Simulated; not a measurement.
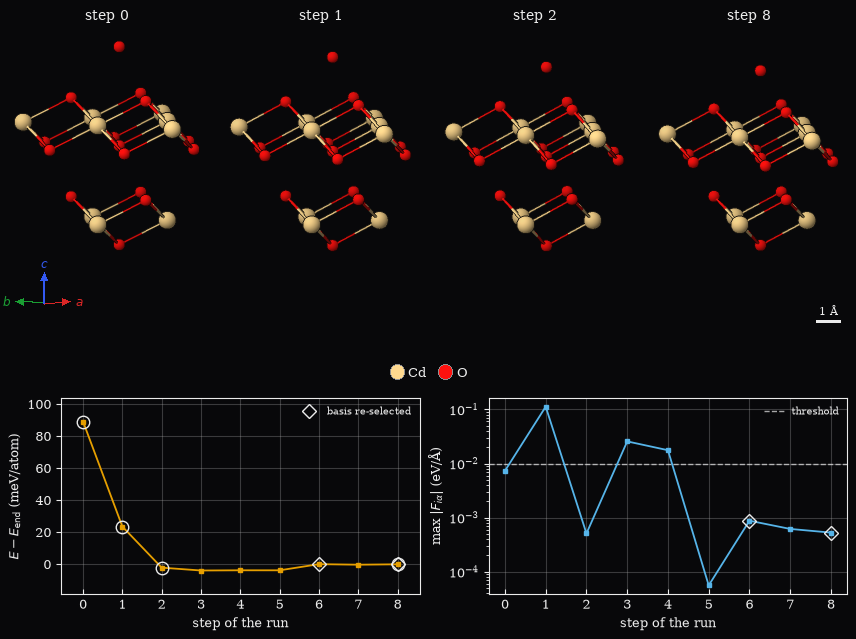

Frames of a relaxation of crystalline CdO₂ (set up in P-3m1), marked on the history of the run. A ball-and-stick model of the atoms within 4.2 Å of the atom that moves most (axes of the cell of the calculation), seen from a free direction.

The run lets cell and atoms move.

Method: Kohn-Sham DFT of a periodic cell, HSE06, built-in PAW.

Input file:
```yaml
crystal:
  lattice:
    - [3.4762295762, 0.0, 0.0]
    - [-1.7381147881, 3.0105031223, 0.0]
    - [0.0, 0.0, 4.148076]
  atoms:
    - { symbol: Cd, position: [0.0, 0.0, 0.0] }
    - { symbol: O, position: [0.3333333333, 0.6666666667, 0.244219] }
    - { symbol: O, position: [0.6666666667, 0.3333333333, 0.755781] }
hamiltonian:
  xc: hse06
  pseudopotentials: { kind: paw }
kpoints:
  mp_grid: { grid: [6, 6, 4] }
scf:
  occupations: { method: fermi_dirac, width: 0.05 }
output:
  forces: true
  stress: true
  eigenvalues: true
relax:
  f_tol: 0.01
  max_steps: 40
  cell: { stress_tol: 0.05 }
```

Q: What happens along the run?

A: The largest moves relative to the cell, 0.14 Å, are those of O atoms. Cd stays in place. The drawn cell changes as follows: a = b 3.476 → 3.365 Å (−3.2 %), c 4.148 → 3.656 Å (−11.9 %); the volume changes by −17.4 %. Near-neighbour distances that change, for instance: Cd–O 2.248 → 2.201 Å. The space group stays P-3m1 (No. 164). The energy falls by 89.1 meV per atom in 6 accepted moves (8 points after the start). The largest force component goes from 0.0073 to 0.00053 eV/Å. Pressure: −8.10 GPa at the start and −0.01 GPa at the end. At 2 points the geometry stayed and the basis and grid were re-selected for the new cell (energy shift of 3.8 meV per atom at most each time). Energy changes below include the shifts from bases selected anew. From step 0 to 1: O atoms move most (0.08 Å), volume −9.8 %, energy −65.6 meV per atom. From step 1 to 2: O atoms move most (0.06 Å), volume −7.3 %, energy −25.6 meV per atom. From step 2 to 8: volume −1.3 %, energy +2.1 meV per atom.

```json
{"step": "0", "E − E(0), meV/atom": "0.00", "largest force component, eV/Å": "0.0073", "pressure, GPa": "-8.10", "volume, Å³/atom": "14.470", "note": ""}
{"step": "1", "E − E(0), meV/atom": "-65.59", "largest force component, eV/Å": "0.1124", "pressure, GPa": "-4.04", "volume, Å³/atom": "13.055", "note": ""}
{"step": "2", "E − E(0), meV/atom": "-91.23", "largest force component, eV/Å": "0.0005", "pressure, GPa": "-0.11", "volume, Å³/atom": "12.108", "note": ""}
{"step": "3", "E − E(0), meV/atom": "-93.00", "largest force component, eV/Å": "0.0257", "pressure, GPa": "0.43", "volume, Å³/atom": "11.954", "note": ""}
{"step": "4", "E − E(0), meV/atom": "-92.87", "largest force component, eV/Å": "0.0176", "pressure, GPa": "0.07", "volume, Å³/atom": "12.019", "note": ""}
{"step": "5", "E − E(0), meV/atom": "-92.88", "largest force component, eV/Å": "0.0001", "pressure, GPa": "0.00", "volume, Å³/atom": "12.019", "note": ""}
{"step": "6", "E − E(0), meV/atom": "-89.04", "largest force component, eV/Å": "0.0009", "pressure, GPa": "-0.48", "volume, Å³/atom": "12.019", "note": "same geometry, new basis"}
{"step": "7", "E − E(0), meV/atom": "-89.38", "largest force component, eV/Å": "0.0006", "pressure, GPa": "0.01", "volume, Å³/atom": "11.953", "note": ""}
{"step": "8", "E − E(0), meV/atom": "-89.12", "largest force component, eV/Å": "0.0005", "pressure, GPa": "-0.01", "volume, Å³/atom": "11.953", "note": "same geometry, new basis"}
```

Limits of the set-up: the k-point mesh may be coarse for a cell with partly filled bands; without a dispersion correction the spacing of layers or molecules that only dispersion holds together is unreliable.

Timing: the HSE06 cell relaxation behind this (3 atoms in its input) took 2 min of wall time on one NVIDIA H100 GPU, with 2 threads of AMD EPYC 7R13 (Zen 3). The host was shared with other jobs. The program was a development build.
